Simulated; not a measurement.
# TlS: single-point calculation (part 2 of 2)

The same run, continued: TlS (slab, 16 atoms in the cell); DFT PBE, scalar-relativistic, plane waves, PAW, no spin polarisation; cutoff 420 eV, 4×4×1 k-mesh, Gaussian smearing of 0.05 eV. The structure derives from an entry of the Crystallography Open Database. It belongs to a series of runs on one base structure; here: extra bands: 30.

Geometry of the input (Å; fractional positions):
```
6.6420  0.0000  0.0000
1.8292  6.3852  0.0000
0.0000  0.0000  25.0904
Tl 0.3920  0.3920  0.2989
Tl 0.8920  0.8920  0.2989
S  0.0170  0.3576  0.3156
S  0.5511  0.2105  0.3869
Tl 0.1761  0.1761  0.4036
Tl 0.6761  0.6761  0.4036
S  0.1417  0.8011  0.4203
S  0.9946  0.3352  0.4917
Tl 0.9602  0.9602  0.5083
Tl 0.4602  0.4602  0.5083
S  0.5851  0.9257  0.5250
S  0.1193  0.7787  0.5964
Tl 0.7442  0.7442  0.6131
Tl 0.2442  0.2442  0.6131
S  0.7098  0.3692  0.6297
S  0.5627  0.9033  0.7011
```

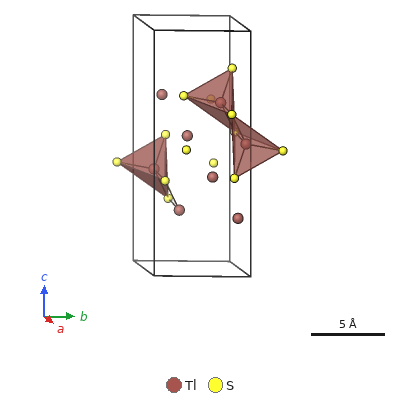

**Figure 1.** The structure (polyhedral view of the cell of the calculation, with the vacuum cut short, seen slightly off an axis; polyhedra are completed across the faces of the cell).

Output, continued:
```
SCF iter   1: F=—  HF=-98769.383061 eV  |F-HF|=—  |Δ(HF+E_count)|=         —  Δρ=4.82e-3  dr2=1.42e0  ethr=1.77e-3  p=-0.625 e·Å  D=-1.06e-1 V/Å  ΔV_dip=2.67 eV  dr2_dipole=6.70e-1  V_vac-E_F(+/−)=6.55/3.89 eV  ⟨swp⟩=6.0  Hψ=4606  notcnv=0  defer=113
efield: sawtooth ramp at fractional position 0.9800 (placed from the atoms, in the widest stretch of the axis that holds none; the zero of the levels goes with the place), width 0.0400; the density the first Hamiltonian is built on has a dipole p = -0.625 e·Å; the dipole correction subtracts the counter field D = -1.06e-1 V/Å, which shifts the + side's vacuum level by +2.67 eV against the − side's; the planar-averaged density in the ramp window peaks in size at 5.5e-6 e/Å³
preconditioner: auto → LDOS  [metal: Δε(μ)=0.017 eV  Ē_g=11.974 eV  σ=0.050 eV  W_gap=0.19  n_scr=126 (ndim 8)  ℏωp=14.0 eV  f_vac=0.527  D(μ)=10.51/eV (n_scr^D=48)  β→1.0]
SCF iter   2: F=—  HF=-98771.675820 eV  |F-HF|=—  |Δ(HF+E_count)|=    2.29e0  Δρ=1.68e-2  dr2=4.73e1  ethr=9.32e-4  p=-0.174 e·Å  D=-2.96e-2 V/Å  ΔV_dip=0.74 eV  dr2_dipole=2.80e1  V_vac-E_F(+/−)=5.80/5.06 eV  ⟨swp⟩=3.1  Hψ=1443  notcnv=0  defer=242  recentre
preconditioner: auto → Resta (q_TF=auto, 1.973 Å⁻¹)  ε∞=2.3  [insulator: Δε(μ)=0.186 eV  Ē_g=12.123 eV  σ=0.050 eV  W_gap=0.99  n_scr=126 (ndim 8)  ℏωp=14.0 eV  f_vac=0.527  D(μ)=0.09/eV (n_scr^D=0)  ε∞_Penn≈2.3  vacuum switching on, ρ_ref=1.1e-2 e/Å³  β→0.5]
SCF iter   3: F=—  HF=-98769.333017 eV  |F-HF|=—  |Δ(HF+E_count)|=    2.34e0  Δρ=3.24e-3  dr2=7.45e-1  ethr=9.32e-4  p=-0.596 e·Å  D=-1.01e-1 V/Å  ΔV_dip=2.54 eV  dr2_dipole=2.94e-1  V_vac-E_F(+/−)=6.55/4.00 eV  ⟨swp⟩=3.0  Hψ=2378  notcnv=0  defer=181
SCF iter   4: F=—  HF=-98769.304582 eV  |F-HF|=—  |Δ(HF+E_count)|=   2.84e-2  Δρ=3.05e-3  dr2=7.30e-1  ethr=4.90e-4  p=-0.581 e·Å  D=-9.88e-2 V/Å  ΔV_dip=2.48 eV  dr2_dipole=3.50e-1  V_vac-E_F(+/−)=6.57/4.10 eV  ⟨swp⟩=1.0  Hψ=828  notcnv=0  defer=207
SCF iter   5: F=—  HF=-98769.266637 eV  |F-HF|=—  |Δ(HF+E_count)|=   3.79e-2  Δρ=1.47e-3  dr2=1.73e-1  ethr=4.81e-4  p=-0.539 e·Å  D=-9.17e-2 V/Å  ΔV_dip=2.30 eV  dr2_dipole=8.62e-2  V_vac-E_F(+/−)=6.57/4.27 eV  ⟨swp⟩=1.0  Hψ=828  notcnv=0  defer=208
SCF iter   6: F=—  HF=-98769.255992 eV  |F-HF|=—  |Δ(HF+E_count)|=   1.06e-2  Δρ=8.96e-4  dr2=1.93e-2  ethr=1.14e-4  p=-0.510 e·Å  D=-8.67e-2 V/Å  ΔV_dip=2.17 eV  dr2_dipole=7.92e-3  V_vac-E_F(+/−)=6.57/4.40 eV  ⟨swp⟩=1.2  Hψ=1231  notcnv=0  defer=221
SCF iter   7: F=—  HF=-98769.284076 eV  |F-HF|=—  |Δ(HF+E_count)|=   2.81e-2  Δρ=4.84e-3  dr2=3.42e0  ethr=1.27e-5  p=-0.498 e·Å  D=-8.47e-2 V/Å  ΔV_dip=2.13 eV  dr2_dipole=2.06e0  V_vac-E_F(+/−)=6.57/4.44 eV  ⟨swp⟩=2.0  Hψ=1018  notcnv=0  defer=221  recentre
SCF iter   8: F=—  HF=-98769.256506 eV  |F-HF|=—  |Δ(HF+E_count)|=   2.76e-2  Δρ=9.79e-4  dr2=5.76e-2  ethr=1.27e-5  p=-0.531 e·Å  D=-9.04e-2 V/Å  ΔV_dip=2.27 eV  dr2_dipole=2.31e-2  V_vac-E_F(+/−)=6.60/4.34 eV  ⟨swp⟩=2.0  Hψ=1000  notcnv=0  defer=221
SCF iter   9: F=—  HF=-98769.255142 eV  |F-HF|=—  |Δ(HF+E_count)|=   1.36e-3  Δρ=3.94e-4  dr2=5.12e-3  ethr=1.27e-5  p=-0.527 e·Å  D=-8.95e-2 V/Å  ΔV_dip=2.25 eV  dr2_dipole=1.36e-3  V_vac-E_F(+/−)=6.60/4.36 eV  ⟨swp⟩=1.0  Hψ=832  notcnv=0  defer=221
SCF iter  10: F=—  HF=-98769.255042 eV  |F-HF|=—  |Δ(HF+E_count)|=   1.01e-4  Δρ=2.68e-4  dr2=7.80e-3  ethr=3.37e-6  p=-0.527 e·Å  D=-8.97e-2 V/Å  ΔV_dip=2.25 eV  dr2_dipole=4.58e-3  V_vac-E_F(+/−)=6.61/4.36 eV  ⟨swp⟩=1.0  Hψ=832  notcnv=0  defer=221
SCF iter  11: F=—  HF=-98769.254875 eV  |F-HF|=—  |Δ(HF+E_count)|=   1.67e-4  Δρ=1.40e-4  dr2=2.89e-3  ethr=3.37e-6  p=-0.530 e·Å  D=-9.01e-2 V/Å  ΔV_dip=2.26 eV  dr2_dipole=1.73e-3  V_vac-E_F(+/−)=6.61/4.35 eV  ⟨swp⟩=1.0  Hψ=832  notcnv=0  defer=221
SCF iter  12: F=—  HF=-98769.254851 eV  |F-HF|=—  |Δ(HF+E_count)|=   2.42e-5  Δρ=1.32e-4  dr2=2.22e-3  ethr=1.90e-6  p=-0.531 e·Å  D=-9.03e-2 V/Å  ΔV_dip=2.27 eV  dr2_dipole=1.32e-3  V_vac-E_F(+/−)=6.61/4.35 eV  ⟨swp⟩=1.0  Hψ=872  notcnv=0  defer=221
SCF iter  13: F=—  HF=-98769.254815 eV  |F-HF|=—  |Δ(HF+E_count)|=   3.61e-5  Δρ=4.54e-5  dr2=1.33e-4  ethr=1.46e-6  p=-0.532 e·Å  D=-9.05e-2 V/Å  ΔV_dip=2.27 eV  dr2_dipole=5.59e-5  V_vac-E_F(+/−)=6.62/4.34 eV  ⟨swp⟩=1.0  Hψ=832  notcnv=0  defer=221
SCF iter  14: F=—  HF=-98769.254800 eV  |F-HF|=—  |Δ(HF+E_count)|=   1.45e-5  Δρ=4.73e-5  dr2=1.50e-4  ethr=8.73e-8  p=-0.533 e·Å  D=-9.06e-2 V/Å  ΔV_dip=2.27 eV  dr2_dipole=5.85e-5  V_vac-E_F(+/−)=6.62/4.34 eV  ⟨swp⟩=1.1  Hψ=854  notcnv=0  defer=221
SCF iter  15: F=—  HF=-98769.254795 eV  |F-HF|=—  |Δ(HF+E_count)|=   5.30e-6  Δρ=9.00e-6  dr2=7.86e-6  ethr=8.73e-8  p=-0.533 e·Å  D=-9.06e-2 V/Å  ΔV_dip=2.27 eV  dr2_dipole=4.52e-6  V_vac-E_F(+/−)=6.62/4.34 eV  ⟨swp⟩=1.0  Hψ=832  notcnv=0  defer=221
SCF iter  16: F=—  HF=-98769.254466 eV  |F-HF|=—  |Δ(HF+E_count)|=   3.29e-4  Δρ=3.07e-6  dr2=6.53e-7  ethr=5.17e-9  p=-0.533 e·Å  D=-9.06e-2 V/Å  ΔV_dip=2.27 eV  dr2_dipole=3.16e-7  V_vac-E_F(+/−)=6.62/4.34 eV  ⟨swp⟩=1.1  Hψ=1113  notcnv=0  defer=222
SCF iter  17: F=—  HF=-98769.254466 eV  |F-HF|=—  |Δ(HF+E_count)|=   7.83e-9  Δρ=2.26e-6  dr2=2.44e-7  ethr=4.30e-10  p=-0.533 e·Å  D=-9.06e-2 V/Å  ΔV_dip=2.27 eV  dr2_dipole=9.59e-8  V_vac-E_F(+/−)=6.62/4.34 eV  ⟨swp⟩=1.0  Hψ=832  notcnv=0  defer=222
SCF iter  18: F=-98769.254466 eV  HF=-98769.254466 eV  |F-HF|=4.08e-8  |Δ(HF+E_count)|=   4.54e-9  Δρ=7.53e-7  dr2=3.08e-8  ethr=6.58e-11  p=-0.533 e·Å  D=-9.06e-2 V/Å  ΔV_dip=2.27 eV  dr2_dipole=1.51e-8  V_vac-E_F(+/−)=6.62/4.34 eV  ⟨swp⟩=14.1  Hψ=5172  notcnv=0
SCF 1 converged in 18 iterations: F = -98769.254466 eV  dr2 = 3.08e-8
  greatest PAW one-centre occupation: 0.967 electrons in one spin orbital (limit 2), on the Tl atom at site 13 (counted from 0), in its partial waves of l = 2
SCF converged after 18 iterations
Free energy (F): -98769.254466 eV
Harris-Foulkes:  -98769.254466 eV  (|F-HF|=4.08e-8)
Internal energy: -98769.228530 eV  (E = F + TS)
E sigma→0 (E₀):  -98769.241498 eV
Entropy (-TS):   -0.025936 eV (-1.621 meV/atom)
Fermi energy:    -0.718739 eV
Dipole field:    D = -0.090521 V/Å  (p = -0.532313 e·Å, saw-weighted, corrected)
Work function:   Φ+ = 6.6155 eV   Φ− = 4.3443 eV
Levels:          The Fermi level and band energies are counted from a zero that moves with the ramp; work functions are not
--- Per-component energies (eV) ---
  E_band       = -1264.670741
  E_kinetic    = 3507.553287
  E_local      = -78598.204957  (includes V_loc(G=0)·N_el)
  E_nonlocal   = 2771.850226
  E_hartree    = 37556.894206
  E_xc         = -2604.311232
  E_vxc        = -1811.511096  (∫ρ·V_xc dr)
  E_paw        = -86126.857961  (= ΣΔE_a)
  E_vpaw       = -2238.699246  (= ΣTr[D̂ρ^β])
  E_aug_tail   = 0.000281  (compensation charges beyond the density's cutoff)
  E_efield     = 0.024093  (sawtooth field / dipole correction)
  E_vefield    = -9.437667  (∫n·V_field dr)
  E_ewald      = 24723.823527
  E_smearing   = -0.025936  (= −TS)
  E_closure    = -0.000000  (closes the sum)
  Σ components = -98769.254466   (vs F -98769.254466, Δ=0.00e0)
--- Forces (eV/Å), atoms counted from 1 ---
  atom   1  Tl     0.75477294     0.67142757    -1.03168369
  atom   2  Tl     0.16628272     0.26594975     0.40940972
  atom   3  S     -1.01577617    -0.30603091     0.21737187
  atom   4  S      0.12789515    -0.65915508     0.58728629
  atom   5  Tl     0.06862819     0.24586322    -0.00402471
  atom   6  Tl     0.06736180    -0.06135194     0.22227825
  atom   7  S     -0.05157900    -0.15214675    -0.44664190
  atom   8  S      0.04956781     0.06149797    -0.04736158
  atom   9  Tl    -0.08192807    -0.02159383     0.35726643
  atom  10  Tl     0.09310791    -0.03255716     0.23028104
  atom  11  S     -0.07405747     0.06570960    -0.28552475
  atom  12  S      0.13138618     0.01778157    -0.38409680
  atom  13  Tl    -0.37996820    -0.07053989     0.99721367
  atom  14  Tl    -0.06540215    -0.26360188     0.47257220
  atom  15  S      0.16815828     0.27766652    -0.33109928
  atom  16  S      0.04153575    -0.03892742    -0.96322862
  max |Σ_I F_I| component: 1.82e-5 eV/Å
--- Stress (GPa, compression-positive) ---
       -0.109228       0.049679      -0.117339
        0.049679      -0.667454      -0.265887
       -0.117339      -0.265887      -0.287686
  P = ⅓ Tr σ = -0.3548 GPa (-3.548 kbar)
--- Band table (eV; the first three rows and the last of 10) ---
  k-point 0: bands = ["-13.1691", "-13.0108", "-12.8192", "-12.7862", "-12.7595", "-12.7298", "-12.0459", "-12.0385", "-12.0126", "-11.9674", "-11.9439", "-11.9072", "-11.8864", "-11.5505", "-11.5226", "-11.4665", "-11.4351", "-11.4228", "-11.3876", "-11.3624", "-11.3395", "-11.3314", "-11.2974", "-11.2800", "-11.2444", "-11.2318", "-11.1439", "-11.1100", "-11.0496", "-11.0420", "-11.0328", "-11.0077", "-10.9758", "-10.9711", "-10.9531", "-10.9454", "-10.9255", "-10.9236", "-10.9042", "-10.8940", "-10.8541", "-10.8495", "-10.7720", "-10.5356", "-10.4948", "-10.2690", "-10.2503", "-10.1958", "-6.3845", "-6.2050", "-5.9392", "-5.8705", "-5.6293", "-5.3146", "-5.0957", "-4.6155", "-3.6593", "-3.4283", "-3.3631", "-3.1969", "-3.1846", "-2.8041", "-2.5675", "-2.4730", "-2.3543", "-2.0688", "-2.0259", "-1.7003", "-1.6256", "-1.5508", "-1.4634", "-1.3329", "-1.0986", "-0.9401", "-0.8853", "-0.7854", "-0.6782", "0.8567", "1.1241", "1.4962", "1.5306", "1.6743", "2.2450", "2.7483", "2.8967", "3.3888", "3.5203", "3.5697", "3.7041", "3.8072", "4.2165", "4.3289", "4.4307", "4.5192", "4.5916", "4.8209", "5.0436", "5.1578", "5.2571", "5.4698", "5.6225", "5.6809", "5.8869", "6.1816", "6.2837", "6.3028"]
  k-point 1: bands = ["-13.1232", "-13.0021", "-12.8190", "-12.7826", "-12.7501", "-12.7266", "-12.0406", "-12.0380", "-12.0121", "-11.9643", "-11.9434", "-11.9168", "-11.8662", "-11.5338", "-11.5235", "-11.4529", "-11.4359", "-11.4222", "-11.3882", "-11.3580", "-11.3418", "-11.3298", "-11.3023", "-11.2791", "-11.2609", "-11.2308", "-11.1414", "-11.1127", "-11.0429", "-11.0351", "-11.0266", "-11.0011", "-10.9810", "-10.9736", "-10.9543", "-10.9485", "-10.9337", "-10.9254", "-10.9078", "-10.8930", "-10.8669", "-10.8511", "-10.7851", "-10.5819", "-10.5473", "-10.3039", "-10.2707", "-10.2039", "-6.4801", "-6.2920", "-5.9774", "-5.9173", "-5.6177", "-5.4201", "-5.2729", "-4.8284", "-3.5448", "-3.3214", "-3.1786", "-2.8493", "-2.7119", "-2.5952", "-2.4743", "-2.2474", "-2.1588", "-1.9879", "-1.9231", "-1.7897", "-1.6487", "-1.4977", "-1.4284", "-1.3204", "-1.1353", "-1.1001", "-0.8444", "-0.7667", "-0.6691", "0.8151", "1.0313", "1.3469", "1.4919", "1.5951", "2.3669", "2.6022", "2.8170", "3.1641", "3.3372", "3.4104", "3.6590", "3.7887", "3.9994", "4.1215", "4.3347", "4.5089", "4.5935", "4.7064", "4.8732", "5.0160", "5.1468", "5.2544", "5.5364", "5.6828", "5.7708", "5.8039", "6.0477", "6.1462"]
  k-point 2: bands = ["-13.0599", "-13.0094", "-12.8161", "-12.7798", "-12.7380", "-12.7278", "-12.0379", "-12.0359", "-12.0115", "-11.9608", "-11.9404", "-11.9295", "-11.8437", "-11.5251", "-11.5121", "-11.4384", "-11.4342", "-11.4235", "-11.3905", "-11.3574", "-11.3382", "-11.3299", "-11.3030", "-11.2820", "-11.2753", "-11.2326", "-11.1396", "-11.1150", "-11.0413", "-11.0247", "-11.0132", "-10.9961", "-10.9762", "-10.9759", "-10.9565", "-10.9516", "-10.9409", "-10.9377", "-10.9201", "-10.8879", "-10.8808", "-10.8529", "-10.8117", "-10.6555", "-10.5662", "-10.3487", "-10.2779", "-10.2122", "-6.5600", "-6.3343", "-6.0429", "-5.9311", "-5.6842", "-5.4965", "-5.4503", "-4.9652", "-3.3819", "-3.0006", "-2.8805", "-2.7893", "-2.5239", "-2.4089", "-2.2889", "-2.0849", "-1.9740", "-1.8796", "-1.7943", "-1.7444", "-1.6014", "-1.4678", "-1.3434", "-1.3104", "-1.2618", "-1.0791", "-0.9061", "-0.7745", "-0.7295", "0.7542", "1.1045", "1.1740", "1.5148", "1.6658", "2.3248", "2.4454", "2.5161", "2.7482", "3.0875", "3.2517", "3.4688", "3.7489", "3.9149", "3.9777", "4.2785", "4.4166", "4.4670", "4.5671", "4.6869", "4.8504", "5.0740", "5.1147", "5.2274", "5.4407", "5.9167", "6.0476", "6.0936", "6.1718"]
  k-point 9: bands = ["-13.0379", "-12.9551", "-12.8362", "-12.7828", "-12.7004", "-12.6730", "-12.0389", "-12.0221", "-12.0117", "-11.9612", "-11.9433", "-11.9302", "-11.8442", "-11.5258", "-11.5117", "-11.4554", "-11.4498", "-11.4253", "-11.3908", "-11.3513", "-11.3477", "-11.3177", "-11.2945", "-11.2781", "-11.2511", "-11.2422", "-11.1500", "-11.1138", "-11.0412", "-11.0406", "-11.0234", "-10.9882", "-10.9740", "-10.9689", "-10.9621", "-10.9446", "-10.9307", "-10.9164", "-10.9124", "-10.8884", "-10.8562", "-10.8402", "-10.8118", "-10.6636", "-10.6514", "-10.4320", "-10.3479", "-10.3111", "-6.7013", "-6.6048", "-6.1557", "-6.0581", "-5.8801", "-5.8147", "-5.2334", "-4.2339", "-3.0365", "-2.9604", "-2.8386", "-2.4436", "-2.4395", "-2.3977", "-2.0881", "-1.9446", "-1.8698", "-1.7984", "-1.7362", "-1.6941", "-1.5539", "-1.4006", "-1.3415", "-1.1972", "-1.1285", "-0.9785", "-0.7685", "-0.7017", "-0.5286", "0.5882", "0.9116", "1.1503", "1.4157", "1.6493", "1.7741", "2.1477", "2.3399", "2.4442", "2.9499", "3.2003", "3.2778", "3.6250", "3.7036", "3.9557", "4.2441", "4.3413", "4.5376", "4.6899", "4.9295", "4.9949", "5.1439", "5.2012", "5.3808", "5.5968", "5.7180", "5.8625", "5.8983", "6.0042"]
```

Key numbers:

- outcome: converged
- electrons treated: 152
- free energy: −98769.2545 eV
- work function, top face: 6.62 eV
- work function, bottom face: 4.34 eV
- Fermi energy: −0.719 eV
- gap on the k-point mesh: none (metallic)
- work function (upper face): 6.62 eV
- largest force (length of the vector): 1.444 eV/Å
- hardware: 4 threads of Arm Neoverse V2, 24 GiB of memory available, shared host
- wall time: 33 s (CPU time 2.1 min)
- peak memory: 2.5 GiB

Spin–orbit coupling is left out, which matters for Tl.
